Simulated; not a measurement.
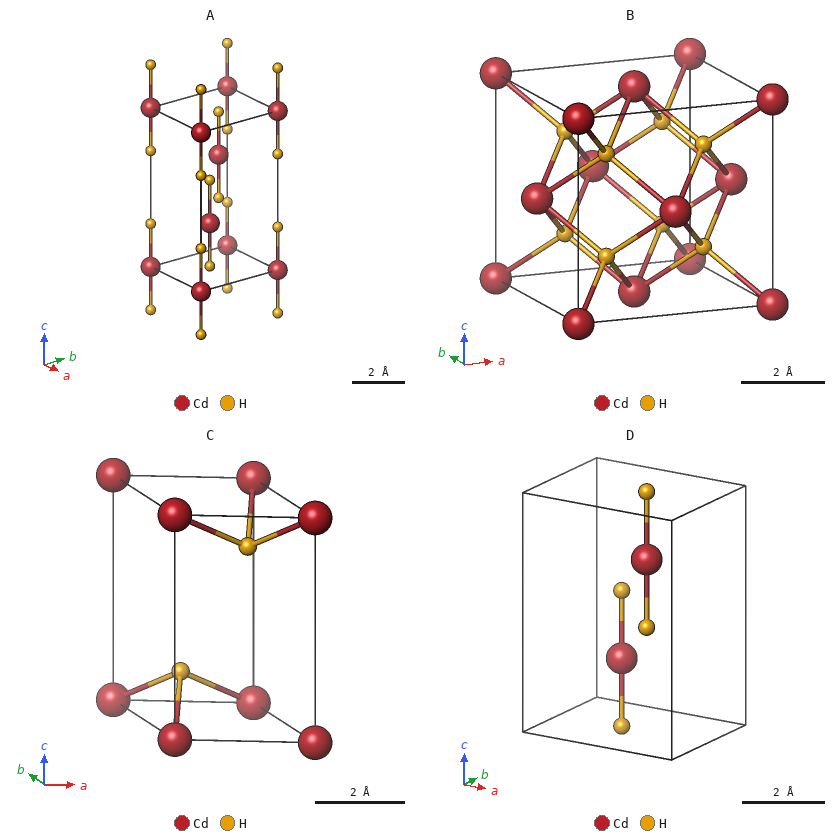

Four structures of CdH₂, each relaxed to rest (conventional cells in solid outline, small ones repeated, each panel with its own scale). Method: DFT PBE, scalar-relativistic, plane waves, PAW, without spin polarisation.

Name the structure in each panel.

Answer. A: 9 atoms a cell on a rhombohedral (trigonal R) lattice, R-3m; B: fluorite (CaF₂ type), Fm-3m; C: 3 atoms a cell on a primitive hexagonal lattice, P-3m1; D: 6 atoms a cell on a primitive hexagonal lattice, P6_3/mmc.

Rank them by energy, lowest first.

Answer. A, then C (+49 meV/atom), D (+68 meV/atom) and B (+210 meV/atom), energies at zero smearing.

Collect the results in a table.

Answer.
| panel | structure | E − E(lowest) (meV/atom) | volume (Å³/atom) | gap (eV) |
| --- | --- | --- | --- | --- |
| A | R-3m | 0 | 15.1 | 2.05 |
| C | P-3m1 | 49 | 15.5 | 1.68 |
| D | P6_3/mmc | 68 | 26.7 | 2.51 |
| B | Fm-3m | 210 | 11.1 | metal |

Some of these may be structure types tried for this composition rather than known phases, and the most stable form need not be among them. Gaps are taken on the k-mesh, the band path or extra points of each run.

Timing: 4 timed runs behind this (PBE cell relaxation; inputs of 3 to 6 atoms) needed 1.2 to 40 s of wall time each, on 1 to 2 threads of Arm Neoverse V1 or Arm Neoverse V2. Launch command of the longest: `dft run input.yaml --threads 1 --pin off --max-ram 2560MiB --backend cpu --events-out ev --progress --plain --runs-dir out`. The hosts were shared, and the program was a development build.
